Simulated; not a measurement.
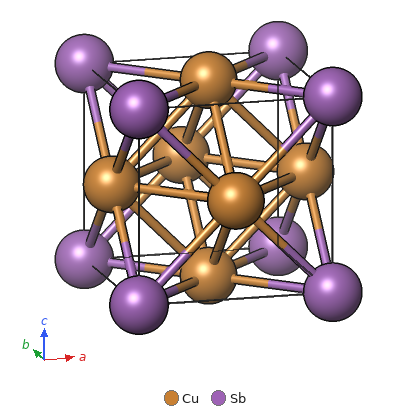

Ball-and-stick representation of a periodic structure, projected slightly off an axis. The edges of the simulation cell are marked.

Input
```yaml
crystal:
  lattice:
    - [3.9104300223, 0.0, 0.0]
    - [0.0, 3.9104300223, 0.0]
    - [0.0, 0.0, 3.9104300223]
  atoms:
    - { symbol: Cu, position: [0.5, 0.5, 0.0] }
    - { symbol: Cu, position: [0.5, 0.0, 0.5] }
    - { symbol: Cu, position: [0.0, 0.5, 0.5] }
    - { symbol: Sb, position: [0.0, 0.0, 0.0] }
basis:
  ecutwfc: 420
kpoints:
  mp_grid: { grid: [12, 12, 12] }
  band_path:
    path:
      - [[0.0, 0.0, 0.0], [0.0, 0.5, 0.0], [0.5, 0.5, 0.0], [0.0, 0.0, 0.0], [0.5, 0.5, 0.5], [0.0, 0.5, 0.0]]
      - [[0.5, 0.5, 0.5], [0.5, 0.5, 0.0]]
    npoints: 14
hamiltonian:
  xc: pbesol
scf:
  occupations: { method: gaussian, width: 0.1 }
  n_extra_bands: 10
output:
  forces: true
  stress: true
  eigenvalues: true
  populations: true
  dos: { projected: true, de: 0.02, nscf_kmesh: { grid: [18, 18, 18] } }
  bader: true
  write_density: true
  write_potential: true
  elf: true
  volumetric_format: npy
```
Run as:
```sh
dft run input.yaml --threads 1 --pin off --max-ram 2560MiB --backend cpu --events-out ev --progress --plain --runs-dir out
```

Method used: DFT PBEsol, scalar-relativistic, plane waves, PAW. It ran with an energy cutoff of 420 eV, k-point mesh 12×12×12, Gaussian smearing of 0.1 eV, no spin polarisation.

### How charged are the atoms, by the Bader scheme?

Cu 0.00 e; Sb -0.01 e. Little charge moves, as in a metallic or covalent solid.

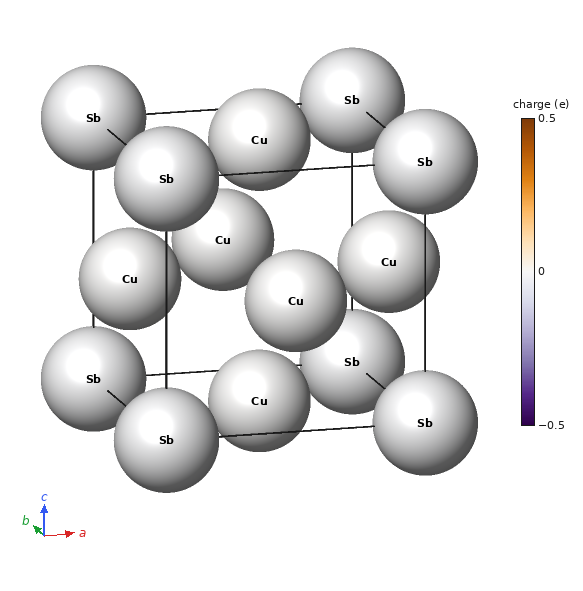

The atoms coloured by those charges.

Provenance: a structure listed in the Materials Project. Earlier steps of the study may have refined or changed the cell and positions. It went into a calculation with the program.

At this level of theory the cell isn't at rest (stretched, at -6 GPa), so its distances can differ from those at equilibrium, the more so the softer the solid.

The PBEsol single point behind this (4 atoms in its input) took 70 s of wall time on one thread of Arm Neoverse V1. The host was shared, and the program was a development build.
